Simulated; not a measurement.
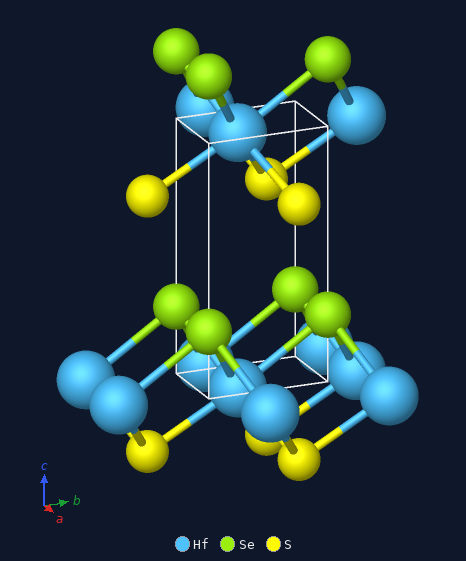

The structure above is drawn in ball-and-stick style and viewed slightly off an axis. Lines trace the edges of the conventional unit cell. Bonds that leave the box are completed with the atoms at their other ends. Cell: a = 3.66 Å, b = 3.66 Å, c = 5.93 Å, α = 90.00°, β = 90.00°, γ = 120.00°.

It goes back to a structure listed in the Materials Project. Earlier steps of the study may have refined or changed the cell and positions. It went into a calculation with the program.

**Characterise what is shown.**

The stoichiometry is HfSeS. The atoms follow space group P3m1 (No. 156); the Bravais lattice is primitive hexagonal. Content of the cell: 1 Hf, 1 Se, 1 S (Z = 1). Hf is coordinated by three Se and three S in an octahedral arrangement (about 2.7 Å to Se, 2.5 Å to S). Se bonds to three Hf in a trigonal pyramidal arrangement at about 2.7 Å. Each S atom is coordinated by three Hf in a trigonal pyramidal arrangement at about 2.5 Å. Some metal-metal contacts may not be counted. The contacts within bonding distance build HfSeS layers parallel to (001).

All computed values are from DFT LDA, scalar-relativistic, plane waves, PAW. Settings: a 420 eV plane-wave basis, k-points on a 12×12×6 grid, Gaussian smearing of 0.02 eV, no spin polarisation.

**What is the band gap, if any?**

A semiconductor at this level, with a gap of 0.41 eV, indirect.

**State the Bader charges by element.**

Hf +1.93 e; Se -0.90 e; S -1.03 e.

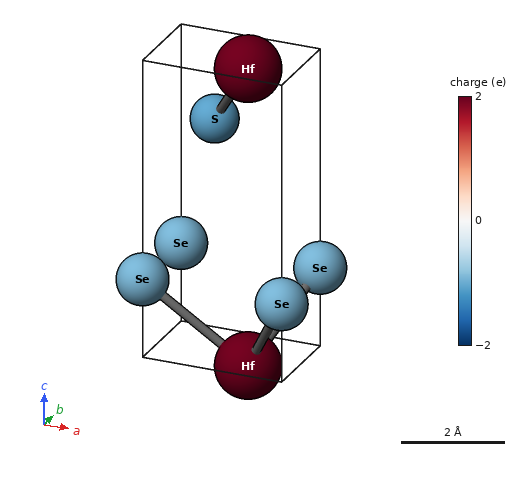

The atoms coloured by those charges. The run's cell of 3 atoms is drawn.

**Can this geometry be taken as optimised?**

No. The largest force is 0.40 eV/Å. The pressure is -3.5 GPa, so the cell would contract.

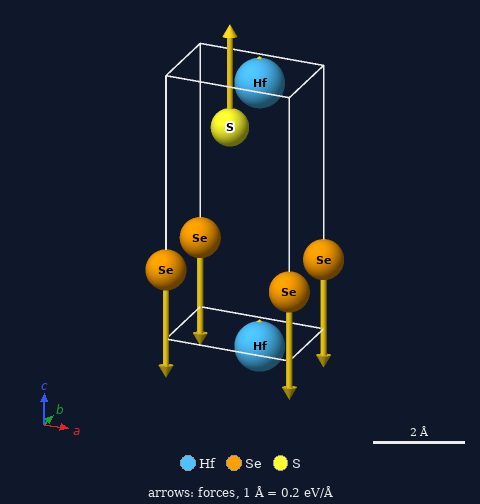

The forces as arrows. The run's cell of 3 atoms is drawn.

Cost: the LDA single point behind this (3 atoms in its input) needed 78 s on one thread (processor not recorded). The program was a development build.
